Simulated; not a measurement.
Consider SbPt₇.

```
Sb Pt
1.0
     8.05044    0.00000    0.00000
     0.00000    8.05044    0.00000
     0.00000    0.00000    8.05044
Sb Pt
4 28
Direct
  0.00000 0.00000 0.00000
  0.50000 0.50000 0.00000
  0.50000 0.00000 0.50000
  0.00000 0.50000 0.50000
  0.50000 0.00000 0.00000
  0.00000 0.50000 0.00000
  0.00000 0.00000 0.50000
  0.50000 0.50000 0.50000
  0.25000 0.00000 0.25000
  0.75000 0.50000 0.25000
  0.75000 0.00000 0.75000
  0.25000 0.50000 0.75000
  0.00000 0.25000 0.25000
  0.50000 0.75000 0.25000
  0.50000 0.25000 0.75000
  0.00000 0.75000 0.75000
  0.50000 0.25000 0.25000
  0.00000 0.75000 0.25000
  0.00000 0.25000 0.75000
  0.50000 0.75000 0.75000
  0.75000 0.00000 0.25000
  0.25000 0.50000 0.25000
  0.25000 0.00000 0.75000
  0.75000 0.50000 0.75000
  0.25000 0.25000 0.00000
  0.75000 0.75000 0.00000
  0.75000 0.25000 0.50000
  0.25000 0.75000 0.50000
  0.75000 0.25000 0.00000
  0.25000 0.75000 0.00000
  0.25000 0.25000 0.50000
  0.75000 0.75000 0.50000
```

Space group Fm-3m; a structure from a database of computed crystals, not necessarily the ambient phase; computed without spin polarisation.

Method: DFT PBE, scalar-relativistic, plane waves, PAW.

What can the converged valence pseudo-density and electron localisation function tell about the bonding?

Sb–Pt (2.85 Å): the density is about 0.33 e/Å³ at the midpoint; the ELF is about 0.30 at the midpoint.
Pt–Pt (2.85 Å): ρ is about 0.33 e/Å³ halfway; the ELF is about 0.30 at the midpoint: no shared electron pair shows on this line.

Metal or insulator at this level of theory?

It has no gap at the Fermi level in this calculation.

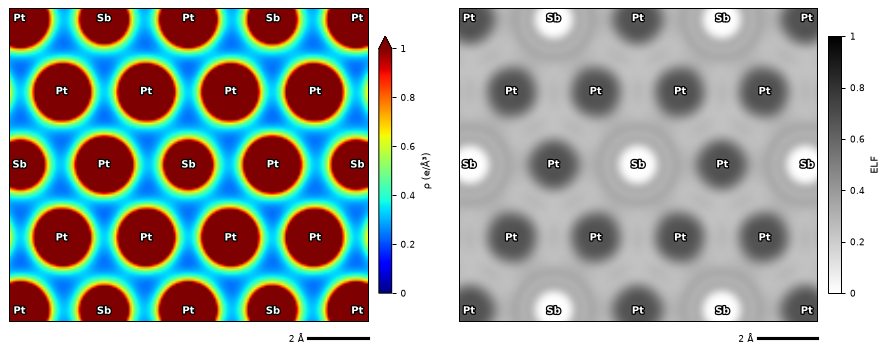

Computed valence pseudo-density and electron localisation function on the (111) plane of the conventional cell, in this order. 

Core electrons are frozen (PAW), and the valence fields are smoothed inside the atomic spheres.

Time and hardware: the PBE single point behind this (8 atoms in its input) took 7.3 s on 2 threads of Intel Xeon 6975P-C (Granite Rapids), with a peak memory of 0.64 GiB. The command was `dft run input.yaml --threads 2 --pin off --max-ram 5120MiB --backend cpu --events-out ev --progress --plain --runs-dir out`. The host was shared, and the program was a development build.
